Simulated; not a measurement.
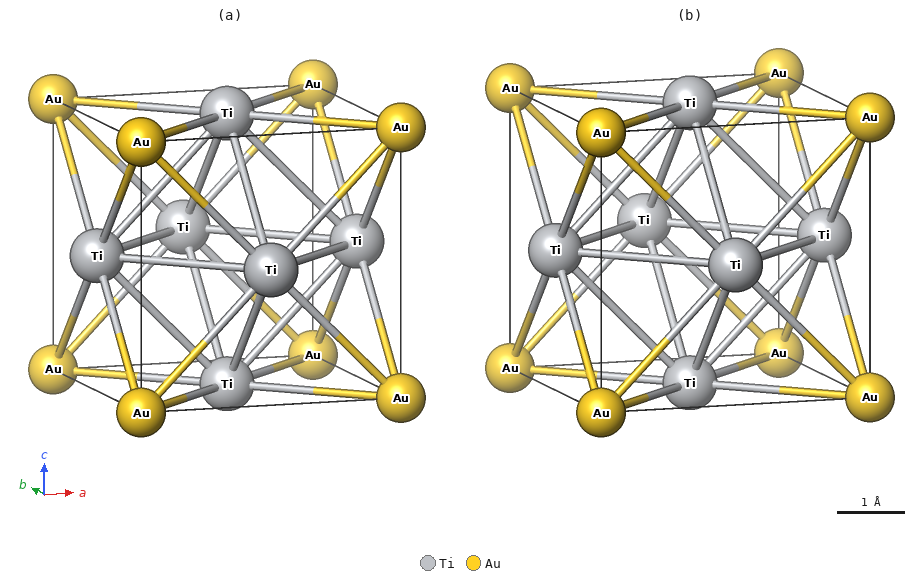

Left: a symmetric starting cell of Ti3Au. Right: the same structure after one change, at the same scale. The picture is a ball-and-stick view of the cell of the calculation, seen slightly off an axis.

Method: DFT PBEsol, scalar-relativistic, plane waves, PAW. Set-up: plane-wave cutoff 420 eV; k-point mesh 10 × 10 × 10; occupations gaussian; smearing width 0.1 eV; no spin polarisation.

> What distinguishes the right structure from the left one?

All lengths are scaled by +3.5 % (volume +10.8 %), the atoms keeping their fractional coordinates. No relaxation follows. The starting cell wasn't computed here and needn't be at equilibrium, so pressure and forces aren't due to the change alone.

> How do the computed properties respond?

Near-neighbour distances before and after: Au–Ti 2.932 → 3.034 Å, Ti–Ti 2.932 → 3.034 Å. The space group stays Pm-3m (No. 221). The pressure is −18.8 GPa (not all of it need come from the change, since the unchanged cell can be under pressure at this level too). All forces vanish by symmetry.

The PBEsol single point behind this (4 atoms in its input) needed 9.2 s (wall time) on one thread (processor not recorded). The program was a development build.
